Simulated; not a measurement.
System: Sn4Pd.

The calculation's input:

```
crystal:
  lattice:
    - [3.22085, -5.7226, 0.0]
    - [3.22085, 5.7226, 0.0]
    - [0.0, 0.0, 6.3886]
  atoms:
    - { symbol: Sn, position: [0.95792, 0.70454, 0.8301] }
    - { symbol: Sn, position: [0.04208, 0.29546, 0.8301] }
    - { symbol: Sn, position: [0.70454, 0.95792, 0.1699] }
    - { symbol: Sn, position: [0.29546, 0.04208, 0.1699] }
    - { symbol: Sn, position: [0.54208, 0.79546, 0.6699] }
    - { symbol: Sn, position: [0.45792, 0.20454, 0.6699] }
    - { symbol: Sn, position: [0.79546, 0.54208, 0.3301] }
    - { symbol: Sn, position: [0.20454, 0.45792, 0.3301] }
    - { symbol: Pd, position: [0.5, 0.5, 0.0] }
    - { symbol: Pd, position: [0.0, 0.0, 0.5] }
basis:
  ecutwfc: 420
kpoints:
  mp_grid: { grid: [6, 6, 6] }
hamiltonian:
  xc: lda
scf:
  occupations: { method: gaussian, width: 0.1 }
output:
  forces: true
  stress: true
  eigenvalues: true
  write_density: true
  write_potential: true
  elf: true
  volumetric_format: npy
relax:
  adjacent_minimum: "off"
  f_tol: 0.005
  max_steps: 80
  cell: { stress_tol: 0.05 }
```

Command:

```sh
dft run input.yaml --threads 4 --pin off --max-ram 10240MiB --backend cpu --events-out ev --progress --plain --runs-dir out
```

Below, planes, directions and counts refer to the conventional cell (a = 6.38 Å, b = 11.34 Å, c = 6.34 Å, α = 90.00°, β = 90.00°, γ = 90.00°).

The fields are those of the run's last geometry, not of the input's.

Space group Ccce.

Computed with DFT LDA, scalar-relativistic, plane waves, PAW.

Q: What will maps of the valence pseudo-density and electron localisation function show?

A: Sn–Sn (3.04 Å): ρ is about 0.25 e/Å³ halfway; the ELF reaches about 0.55 near the midpoint.

Q: Does the calculation make it a metal, or give it a gap?

A: It has no gap at the Fermi level in this calculation.

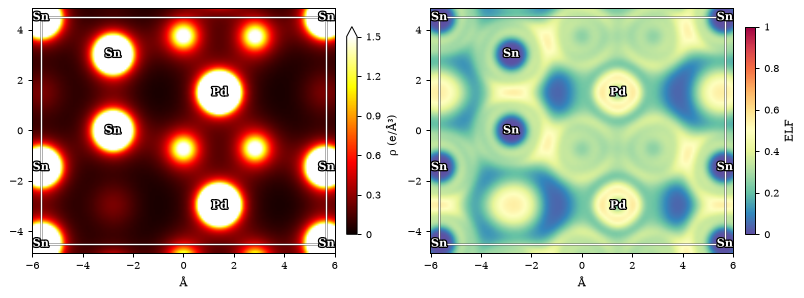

Computed valence pseudo-density and electron localisation function on the (101̄) plane of the conventional cell, in this order. Atoms just off the plane (Sn, 0.7 Å away) can leave unmarked features too.

In a PAW calculation such maps are meaningful between the atoms, not at the nuclei.

Cost: the LDA cell relaxation behind this (10 atoms in its input) took 85 s of wall time on 4 threads of virtual AMD Turin (Zen 5), with a peak memory of 1.3 GiB. The host was shared, and the program was a development build.
